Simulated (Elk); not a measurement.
Cell and atoms:

```
Tm Au
1.0
     3.51600    0.00000    0.00000
     0.00000    3.51600    0.00000
     0.00000    0.00000    3.51600
Tm Au
1 1
Cartesian
  1.7580 1.7580 1.7580
  0.0000 0.0000 0.0000
```

Question: What crystal do these data define?

Answer: The formula is TmAu. The structure has Pm-3m (No. 221) symmetry and a primitive cubic lattice. This arrangement goes by the name caesium chloride (CsCl, B2) type. With Z = 1, the cell contains 1 Tm, 1 Au. Each Tm atom is coordinated by eight Au in a cubic arrangement at 3.04 Å. The coordination shell of Au holds eight Tm in a cubic arrangement at 3.04 Å. The bonds build a three-dimensional framework.

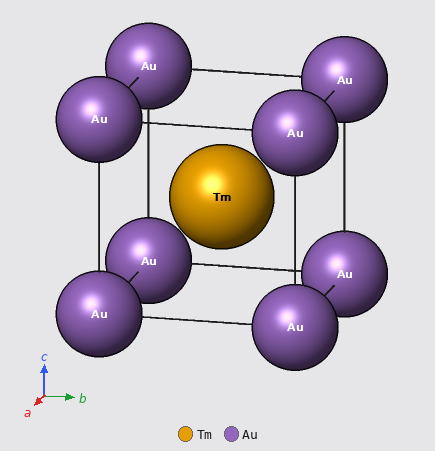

A spheres-only picture of a crystal structure, seen slightly off an axis. The edges of the conventional unit cell are marked.

Provenance: a structure as deposited in the Crystallography Open Database. Earlier steps of the study may have refined or changed the cell and positions. It went into a calculation with Elk.

Timing: the Elk run behind this (2 atoms in its input) needed 4.2 min of wall time on one thread (processor not recorded).
